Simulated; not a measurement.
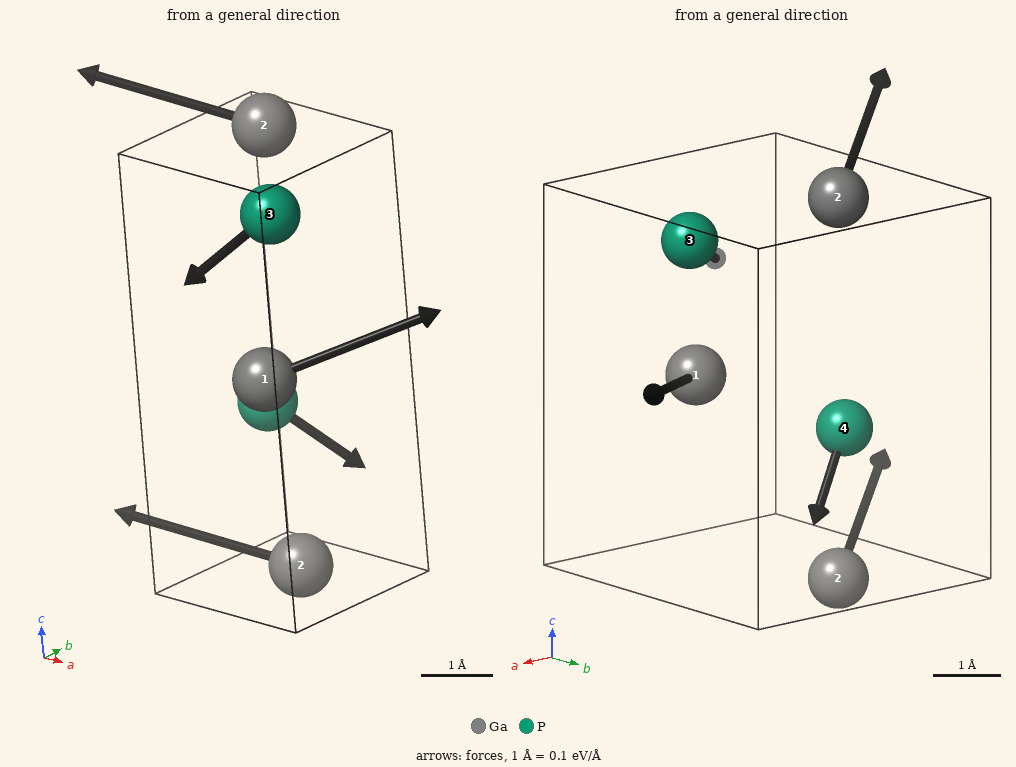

Spheres-only model, viewed from two general directions. The outline marks the simulation cell. The arrows are the computed forces on the atoms.

System: GaP. Level of theory and settings: unnamed code, DFT PBE, scalar-relativistic, plane waves, PAW, an energy cutoff of 420 eV, k-point mesh 12×12×4, Gaussian smearing of 0.05 eV, no spin polarisation.

Q: Could this be the end point of a relaxation?

A: No. The atoms still feel forces of up to about 0.24 eV/Å, far above a usual threshold of 0.01 to 0.03 eV/Å.

Q: Which atom has the biggest force on it?

A: Ga1 and Ga2, about 0.24 eV/Å.

Q: On average, how strongly is each element pushed?

A: Mean magnitudes: about Ga 0.24 eV/Å, P 0.13 eV/Å.

It goes back to a structure listed in the Materials Project. The cell was then strained or its atoms displaced on purpose. An electronic-structure calculation with the program was run on it.

The PBE single point behind this (4 atoms in its input) took 42 s (wall time) on 2 threads of Intel Xeon at 2.5 GHz (Skylake/Cascade Lake), with a peak memory of 0.6 GiB. The host was shared with other jobs. The program was a development build.
